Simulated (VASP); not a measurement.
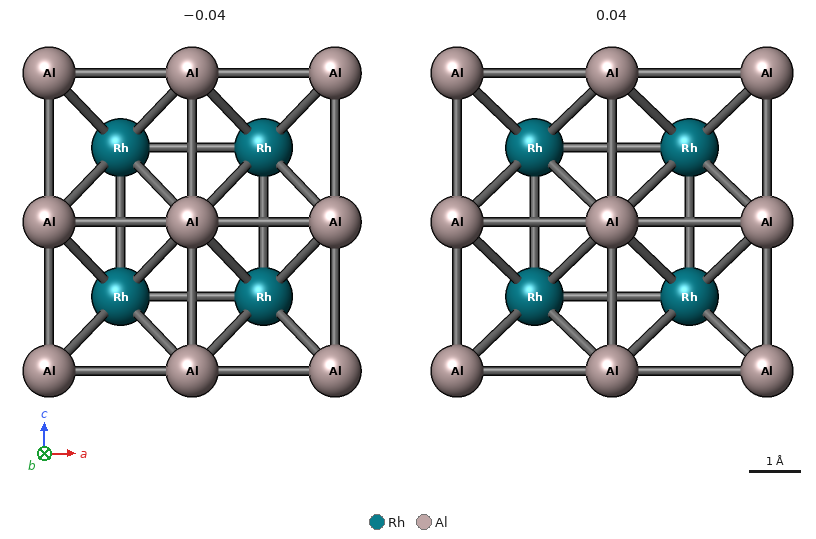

Solid AlRh (set up in P4/mmm), held at several strains, with the atoms relaxed (per unit of the tabulated number the cell is strained by 1.0 along a). The picture shows the first and the last member. A ball-and-stick model of the cell of the calculation, repeated 2 × 1 × 2 with one cell outlined, seen along the b axis.

Computed with VASP 6.6.1: PBE, VASP PAW PBE potentials, recommended. Settings: plane-wave cutoff 520 eV; k-point mesh 9 × 9 × 9; occupations fermi-dirac; smearing width 0.05 eV; no spin polarisation.

```
strain  energy (meV/atom)
 −0.04              43.72
 −0.02              14.64
 −0.01               5.65
   0.0               0.00
  0.01                  ?
  0.02              −2.43
  0.04               4.55
```

### Estimate the missing row from the others, and compare with the calculation.

A parabola through three neighbouring rows (−0.01, 0.0, 0.02) gives, with Lagrange weights, (−0.3333)(5.65) + (1.0000)(0.00) + (0.3333)(−2.43) = −2.69 meV/atom. The calculation gives −2.58 meV/atom. The estimate is 0.11 meV/atom too low. The lowest tabulated energy lies at 0.01, so the unstrained cell isn't a minimum along this strain at this level. From the first member to the last: Rh–Rh 2.858 → 3.096 Å, Al–Al 2.858 → 3.096 Å, Al–Rh 2.545 → 2.613 Å.

The whole series:

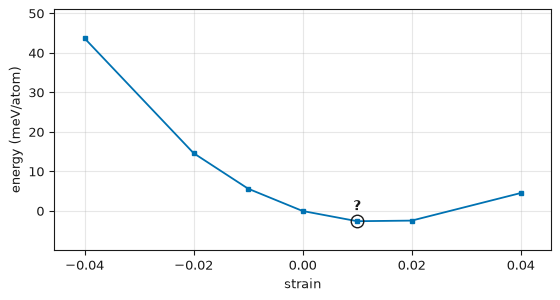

Cost: 7 timed runs behind this (PBE relaxation; inputs of 2 atoms) took 7 to 13 s of wall time each (median 12 s), on one MPI rank of Intel Xeon Platinum 8259CL (Skylake/Cascade Lake). Launch command: `mpirun -np 1 vasp_std > vasp.out`. The hosts were shared with other jobs, which can slow a run.
